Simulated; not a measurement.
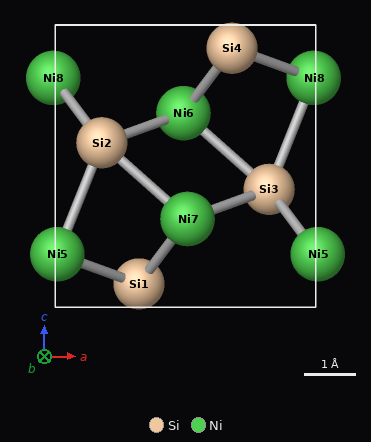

The structure as given in the input (ball-and-stick view of the cell of the calculation, along the b axis; atoms are numbered from 1 in the order of the input).

**From NiSi to FeSi**

System: NiSi (8 atoms in the cell).
Method of run 1: DFT PBE, scalar-relativistic, plane waves, PAW, spin-polarised.
System of run 2: FeSi (Pnma, 8 atoms in the cell).

On run 1: The structure derives from an entry of the Crystallography Open Database. On run 2: The structure was made by swapping elements on the sites of another compound; it need not be a known phase. It belongs to a series of runs on one base structure; here: Ni -> Fe on all its sites. Text and figures count atoms from 1; the logs count them from 0 in places.

Input file, run 1:
```yaml
crystal:
  lattice:
    - [5.1731, 0.0, 0.0]
    - [0.0, 3.3381, 0.0]
    - [0.0, 0.0, 5.6049]
  atoms:
    - { symbol: Si, position: [0.32128, 0.75, 0.0825] }
    - { symbol: Si, position: [0.17872, 0.25, 0.5825] }
    - { symbol: Si, position: [0.82128, 0.75, 0.4175] }
    - { symbol: Si, position: [0.67872, 0.25, 0.9175] }
    - { symbol: Ni, position: [0.00779, 0.25, 0.18752], spin: 2.0 }
    - { symbol: Ni, position: [0.49221, 0.75, 0.68752], spin: 2.0 }
    - { symbol: Ni, position: [0.50779, 0.25, 0.31248], spin: 2.0 }
    - { symbol: Ni, position: [0.99221, 0.75, 0.81248], spin: 2.0 }
basis:
  ecutwfc: 420
kpoints:
  mp_grid: { grid: [4, 6, 4] }
hamiltonian:
  xc: pbe
scf:
  occupations: { method: gaussian, width: 0.1 }
  lower_state_search: "off"
output:
  forces: true
  stress: true
  eigenvalues: true
  populations: true
magnetization:
  spin_polarized: true
```

Command:
```bash
dft run input.yaml --threads 2 --pin off --max-ram 5120MiB --backend cpu --events-out ev --progress --plain --runs-dir out
```

Hardware: 2 threads of Intel Xeon @ 2.50GHz (Skylake/Cascade Lake), 32 GiB of memory available, shared host.

Output, shortened to warnings, some set-up lines, iterations and results (run 1):
```
WARN: the starting moments were not kept: the SCF closed with an absolute magnetisation of 1.1e-6 μB, where they sum to 8 μB in size (4 sites). That is at most 0.1 of that sum. Measured as dr2_m measures the in/out step, that magnetisation stands 1.5e-13 eV from none, at or under the dr2_threshold of 1.0e-7 eV: it is no larger than a step whose dr2_m would equal this threshold. The system may …
Basis set: ecut = 420 eV, 1905 PW (Γ), exchange–correlation on 72×48×80 points (8 copies of the dense FFT grid, shifted against one another)
Symmetry: 8 space group operations
k-points: 36 of 96
Initial density: superposition of atomic densities (chi_scale 0.1, normalization cell)
[...]
SCF iter   1: F=—  HF=-25904.847076 eV  |F-HF|=—  |Δ(HF+E_count)|=         —  Δρ=1.89e-1 (↑1.09e-1 ↓1.89e-1)  dr2=8.01e0  dr2_m=1.92e1  M=0.908 μB ∫|m|=2.195 μB  β_m=0.30  …
SCF iter   2: F=—  HF=-25904.101537 eV  |F-HF|=—  |Δ(HF+E_count)|=   7.46e-1  Δρ=1.47e-1 (↑1.47e-1 ↓1.29e-1)  dr2=1.17e0  dr2_m=1.65e1  M=1.281 μB ∫|m|=2.721 μB  β_m=0.30  …
SCF iter   3: F=—  HF=-25904.931421 eV  |F-HF|=—  |Δ(HF+E_count)|=   8.30e-1  Δρ=1.21e-1 (↑1.02e-1 ↓1.21e-1)  dr2=1.40e0  dr2_m=1.08e1  M=0.842 μB ∫|m|=2.123 μB  β_m=0.63  …
SCF iter   4: F=—  HF=-25911.713362 eV  |F-HF|=—  |Δ(HF+E_count)|=    6.78e0  Δρ=1.43e-1 (↑1.43e-1 ↓1.23e-1)  dr2=4.26e1  dr2_m=9.71e-2  M=0.195 μB ∫|m|=0.597 μB  β_m=0.25  …
SCF iter   5: F=—  HF=-25905.996319 eV  |F-HF|=—  |Δ(HF+E_count)|=    5.72e0  Δρ=5.18e-2 (↑5.18e-2 ↓3.91e-2)  dr2=2.16e-1  dr2_m=1.79e0  M=0.329 μB ∫|m|=1.092 μB  β_m=0.50  …
[... 5 lines ...]
SCF iter  11: F=—  HF=-25906.188984 eV  |F-HF|=—  |Δ(HF+E_count)|=   2.51e-6  Δρ=1.96e-5 (↑5.44e-6 ↓1.96e-5)  dr2=3.28e-7  dr2_m=6.94e-8  M=-0.000 μB ∫|m|=0.000 μB  β_m=0.97  …
SCF iter  12: F=-25906.188984 eV  HF=-25906.188984 eV  |F-HF|=1.68e-8  |Δ(HF+E_count)|=   1.21e-8  Δρ=3.38e-6 (↑3.38e-6 ↓1.61e-6)  dr2=1.89e-8  dr2_m=1.21e-9  M=-0.000 μB …
SCF iter  13: F=-25906.188984 eV  HF=-25906.188984 eV  |F-HF|=1.89e-9  |Δ(HF+E_count)|=   1.20e-9  Δρ=1.16e-6 (↑1.16e-6 ↓5.75e-7)  dr2=2.16e-9  dr2_m=9.23e-11  M=-0.000 μB …
SCF iter  14: F=-25906.188984 eV  HF=-25906.188984 eV  |F-HF|=8.37e-11  |Δ(HF+E_count)|=  2.07e-10  Δρ=1.68e-7 (↑1.68e-7 ↓1.46e-7)  dr2=6.60e-11  dr2_m=2.03e-13  M=-0.000 μB …
SCF 1 converged in 14 iterations: F = -25906.188984 eV  dr2 = 6.60e-11
SCF converged after 14 iterations
Magnetization: -0.0000 μB (44.0000 up, 44.0000 down)
Absolute magnetization: 0.0000 μB (∫|ρ↑−ρ↓|, with the PAW one-centre terms)
Spin contamination: 0.0000 ħ² per cell (⟨S²⟩ above its minimum at these occupations)
Per-site moments (μB) at R_I (Å): [(4.733706081231542e-9, 0.9395906128967046), (4.733706055074057e-9, 0.9395906128967049), (4.733706292246613e-9, 0.9395906128967049), (4.733706368903341e-9, 0.9395906128967049), (-7.179266605369058e-8, 0.9395906128967049), (-7.179266584786012e-8, …
Free energy (F): -25906.188984 eV
Harris-Foulkes:  -25906.188984 eV  (|F-HF|=8.37e-11)
Internal energy: -25906.183423 eV  (E = F + TS)
E sigma→0 (E₀):  -25906.186204 eV
Entropy (-TS):   -0.005562 eV (-0.695 meV/atom)
Fermi energy:    14.666708 eV
--- Per-component energies (eV) ---
  E_band       = -1302.374822
  E_kinetic    = 1310.709524
  E_local      = -17841.784343  (includes V_loc(G=0)·N_el)
  E_nonlocal   = 2636.188100
  E_hartree    = 7669.682276
  E_xc         = -569.567144
  E_vxc        = -637.480402  (∫ρ·V_xc dr)
  E_paw        = -8568.298549  (= ΣΔE_a)
  E_vpaw       = -2109.373114  (= ΣTr[D̂ρ^β])
  E_aug_tail   = 0.002254  (compensation charges beyond the density's cutoff)
  E_ewald      = -10543.115540
  E_smearing   = -0.005562  (= −TS)
  E_closure    = -0.000000  (closes the sum)
  Σ components = -25906.188984   (vs F -25906.188984, Δ=0.00e0)
--- Forces (eV/Å), atoms counted from 1 ---
  atom   1  Si     0.01050775     0.00000000     0.01170119
  atom   2  Si    -0.01050775    -0.00000000     0.01170119
  atom   3  Si     0.01050775     0.00000000    -0.01170119
  atom   4  Si    -0.01050775    -0.00000000    -0.01170119
  atom   5  Ni     0.01900278     0.00000000     0.01324930
  atom   6  Ni    -0.01900278     0.00000000     0.01324930
  atom   7  Ni     0.01900278    -0.00000000    -0.01324930
  atom   8  Ni    -0.01900278    -0.00000000    -0.01324930
  max |Σ_I F_I| component: 6.94e-18 eV/Å
--- Stress (GPa, compression-positive) ---
        2.995571       0.000000      -0.000000
        0.000000       0.734034      -0.000000
       -0.000000      -0.000000       1.532001
  P = ⅓ Tr σ = 1.7539 GPa (17.539 kbar)
--- Löwdin populations: 8 sites ---
  site symbol       q [e]    m [muB]
     0     Si      4.2577     0.0000
     1     Si      4.2577     0.0000
     2     Si      4.2577     0.0000
     3     Si      4.2577     0.0000
     4     Ni     17.4951    -0.0000
     5     Ni     17.4951    -0.0000
     6     Ni     17.4951    -0.0000
     7     Ni     17.4951    -0.0000
  spilling = 0.011238 (of n_electrons = 88.000000)
```

For run 2 the input was changed thus:
```diff
-    - [5.1731, 0.0, 0.0]
-    - [0.0, 3.3381, 0.0]
-    - [0.0, 0.0, 5.6049]
+    - [5.2695060153, 0.0, 0.0]
+    - [0.0, 3.4510800446, 0.0]
+    - [0.0, 0.0, 5.7455607266]
-    - { symbol: Si, position: [0.32128, 0.75, 0.0825] }
-    - { symbol: Si, position: [0.17872, 0.25, 0.5825] }
-    - { symbol: Si, position: [0.82128, 0.75, 0.4175] }
-    - { symbol: Si, position: [0.67872, 0.25, 0.9175] }
-    - { symbol: Ni, position: [0.00779, 0.25, 0.18752], spin: 2.0 }
-    - { symbol: Ni, position: [0.49221, 0.75, 0.68752], spin: 2.0 }
-    - { symbol: Ni, position: [0.50779, 0.25, 0.31248], spin: 2.0 }
-    - { symbol: Ni, position: [0.99221, 0.75, 0.81248], spin: 2.0 }
+    - { symbol: Si, position: [0.3212470393, 0.75, 0.0840781272] }
+    - { symbol: Si, position: [0.1787529607, 0.25, 0.5840781272] }
+    - { symbol: Si, position: [0.8212470393, 0.75, 0.4159218728] }
+    - { symbol: Si, position: [0.6787529607, 0.25, 0.9159218728] }
+    - { symbol: Fe, position: [0.0082175891, 0.25, 0.1884869317], spin: 4.0 }
+    - { symbol: Fe, position: [0.4917824109, 0.75, 0.6884869317], spin: 4.0 }
+    - { symbol: Fe, position: [0.5082175891, 0.25, 0.3115130683], spin: 4.0 }
+    - { symbol: Fe, position: [0.9917824109, 0.75, 0.8115130683], spin: 4.0 }
```

Predict how the results change.

The total energies belong to different systems, so their difference says nothing on which is more stable or more accurate. The net moment of the cell goes from 0.00 to 5.83 μB. The pressure goes from 1.75 to −8.45 GPa. The largest force goes from 0.023 to 0.238 eV/Å. The volume per atom goes from 12.10 to 13.06 Å³. The SCF takes 12 iterations against 14. The plane waves at Γ go from 1905 to 2041.

Output, shortened to warnings, some set-up lines, iterations and results (run 2):
```
Basis set: ecut = 420 eV, 2041 PW (Γ), exchange–correlation on 72×48×80 points (8 copies of the dense FFT grid, shifted against one another)
Symmetry: 8 space group operations
k-points: 36 of 96
Initial density: superposition of atomic densities (chi_scale 0.1, normalization cell)
[...]
SCF iter   1: F=—  HF=-20465.006607 eV  |F-HF|=—  |Δ(HF+E_count)|=         —  Δρ=1.06e-1 (↑1.06e-1 ↓1.04e-1)  dr2=1.79e0  dr2_m=1.02e1  M=8.221 μB ∫|m|=10.322 μB  β_m=0.30  …
SCF iter   2: F=—  HF=-20465.911418 eV  |F-HF|=—  |Δ(HF+E_count)|=   9.05e-1  Δρ=8.61e-2 (↑8.61e-2 ↓7.72e-2)  dr2=1.14e0  dr2_m=6.15e0  M=7.925 μB ∫|m|=9.946 μB  β_m=0.64  …
SCF iter   3: F=—  HF=-20467.647038 eV  |F-HF|=—  |Δ(HF+E_count)|=    1.74e0  Δρ=5.08e-2 (↑1.29e-2 ↓5.08e-2)  dr2=3.51e0  dr2_m=3.87e-1  M=6.074 μB ∫|m|=7.696 μB  β_m=0.47  …
SCF iter   4: F=—  HF=-20467.267511 eV  |F-HF|=—  |Δ(HF+E_count)|=   3.80e-1  Δρ=1.24e-2 (↑1.24e-2 ↓9.36e-3)  dr2=2.73e-2  dr2_m=9.90e-2  M=6.119 μB ∫|m|=7.639 μB  β_m=0.73  …
SCF iter   5: F=—  HF=-20467.309422 eV  |F-HF|=—  |Δ(HF+E_count)|=   4.19e-2  Δρ=5.86e-3 (↑2.33e-3 ↓5.86e-3)  dr2=1.87e-2  dr2_m=1.31e-2  M=5.871 μB ∫|m|=7.144 μB  β_m=0.87  …
SCF iter   6: F=—  HF=-20467.322495 eV  |F-HF|=—  |Δ(HF+E_count)|=   1.31e-2  Δρ=1.29e-3 (↑1.29e-3 ↓1.05e-3)  dr2=3.44e-3  dr2_m=3.90e-4  M=5.850 μB ∫|m|=6.952 μB  β_m=0.90  …
SCF iter   7: F=—  HF=-20467.322979 eV  |F-HF|=—  |Δ(HF+E_count)|=   4.83e-4  Δρ=6.52e-4 (↑6.52e-4 ↓6.47e-4)  dr2=1.47e-3  dr2_m=2.41e-5  M=5.845 μB ∫|m|=6.915 μB  β_m=0.90  …
SCF iter   8: F=—  HF=-20467.322830 eV  |F-HF|=—  |Δ(HF+E_count)|=   1.49e-4  Δρ=1.76e-4 (↑5.86e-5 ↓1.76e-4)  dr2=3.48e-5  dr2_m=5.72e-6  M=5.837 μB ∫|m|=6.902 μB  β_m=0.95  …
SCF iter   9: F=—  HF=-20467.322838 eV  |F-HF|=—  |Δ(HF+E_count)|=   8.10e-6  Δρ=8.17e-5 (↑8.04e-5 ↓8.17e-5)  dr2=2.09e-5  dr2_m=1.55e-7  M=5.835 μB ∫|m|=6.899 μB  β_m=0.96  …
SCF iter  10: F=—  HF=-20467.322835 eV  |F-HF|=—  |Δ(HF+E_count)|=   2.36e-6  Δρ=1.47e-5 (↑4.06e-6 ↓1.47e-5)  dr2=2.07e-7  dr2_m=4.25e-8  M=5.835 μB ∫|m|=6.900 μB  β_m=0.98  …
SCF iter  11: F=—  HF=-20467.322835 eV  |F-HF|=—  |Δ(HF+E_count)|=   4.44e-8  Δρ=8.15e-6 (↑5.69e-6 ↓8.15e-6)  dr2=1.48e-7  dr2_m=3.92e-9  M=5.835 μB ∫|m|=6.900 μB  β_m=0.99  …
SCF iter  12: F=-20467.322835 eV  HF=-20467.322835 eV  |F-HF|=2.84e-9  |Δ(HF+E_count)|=   9.01e-9  Δρ=1.36e-6 (↑1.01e-6 ↓1.36e-6)  dr2=3.72e-9  dr2_m=2.13e-10  M=5.835 μB …
SCF 1 converged in 12 iterations: F = -20467.322835 eV  dr2 = 3.72e-9
SCF converged after 12 iterations
Magnetization: 5.8350 μB (42.9175 up, 37.0825 down)
Absolute magnetization: 6.8999 μB (∫|ρ↑−ρ↓|, with the PAW one-centre terms)
Spin contamination: 0.1778 ħ² per cell (⟨S²⟩ above its minimum at these occupations)
Per-site moments (μB) at R_I (Å): [(-0.06286948933238598, 0.9644543465138677), (-0.06286948933238586, 0.9644543465138676), (-0.06286948933238609, 0.9644543465138677), (-0.06286948933238612, 0.9644543465138674), (1.5304665016367895, 0.9644543465138674), (1.530466501636791, 0.9644543465138677), …
Free energy (F): -20467.322835 eV
Harris-Foulkes:  -20467.322835 eV  (|F-HF|=2.84e-9)
Internal energy: -20467.287749 eV  (E = F + TS)
E sigma→0 (E₀):  -20467.305292 eV
Entropy (-TS):   -0.035087 eV (-4.386 meV/atom)
Fermi energy:    13.341196 eV
--- Per-component energies (eV) ---
  E_band       = -1051.485446
  E_kinetic    = 1577.476765
  E_local      = -11368.713082  (includes V_loc(G=0)·N_el)
  E_nonlocal   = 963.633247
  E_hartree    = 4887.530870
  E_xc         = -697.719090
  E_vxc        = -801.644662  (∫ρ·V_xc dr)
  E_paw        = -7510.532032  (= ΣΔE_a)
  E_vpaw       = -1197.295233  (= ΣTr[D̂ρ^β])
  E_aug_tail   = 0.003389  (compensation charges beyond the density's cutoff)
  E_ewald      = -8318.967816
  E_smearing   = -0.035087  (= −TS)
  E_closure    = 0.000000  (closes the sum)
  Σ components = -20467.322835   (vs F -20467.322835, Δ=0.00e0)
--- Forces (eV/Å), atoms counted from 1 ---
  atom   1  Si     0.11889944    -0.00000000    -0.20653125
  atom   2  Si    -0.11889944    -0.00000000    -0.20653125
  atom   3  Si     0.11889944     0.00000000     0.20653125
  atom   4  Si    -0.11889944     0.00000000     0.20653125
  atom   5  Fe     0.08787033     0.00000000    -0.16731035
  atom   6  Fe    -0.08787033    -0.00000000    -0.16731035
  atom   7  Fe     0.08787033     0.00000000     0.16731035
  atom   8  Fe    -0.08787033    -0.00000000     0.16731035
  max |Σ_I F_I| component: 5.55e-17 eV/Å
--- Stress (GPa, compression-positive) ---
       -8.024768      -0.000000      -0.000000
       -0.000000     -13.587564      -0.000000
       -0.000000      -0.000000      -3.745355
  P = ⅓ Tr σ = -8.4526 GPa (-84.526 kbar)
--- Löwdin populations: 8 sites ---
  site symbol       q [e]    m [muB]
     0     Si      4.1825    -0.1210
     1     Si      4.1825    -0.1210
     2     Si      4.1825    -0.1210
     3     Si      4.1825    -0.1210
     4     Fe     15.5974     1.5915
     5     Fe     15.5974     1.5915
     6     Fe     15.5974     1.5915
     7     Fe     15.5974     1.5915
  spilling = 0.011005 (of n_electrons = 80.000000)
```

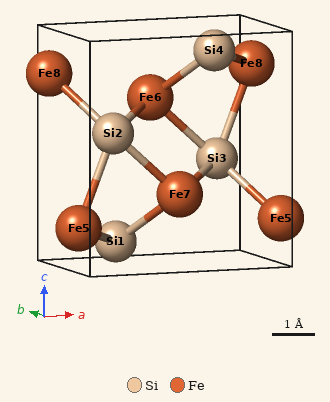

The input structure of run 2 (ball-and-stick view of the cell of the calculation, seen slightly off an axis; atoms are numbered from 1 in the order of the input).

The two runs side by side:

| quantity | run 1 | run 2 |
| --- | --- | --- |
| outcome | converged | converged |
| free energy per atom (eV) | −3238.2736 | −2558.4154 |
| energy per atom, smearing taken to zero (eV) | −3238.2733 | −2558.4132 |
| gap on the mesh (eV) | 0.00 | 0.00 |
| net moment of the cell (μB) | 0.00 | 5.83 |
| absolute moment of the cell (μB) | 0.00 | 6.90 |
| pressure (GPa) | 1.75 | −8.45 |
| volume per atom (Å³) | 12.10 | 13.06 |
| largest force (eV/Å) | 0.023 | 0.238 |
| SCF iterations | 14 | 12 |
| irreducible k-points | 36 | 36 |
| plane waves at Γ | 1905 | 2041 |
| wall time (shared host) | 22 s | 19 s |

For run 1: Warnings: starting moments were lost or changed.
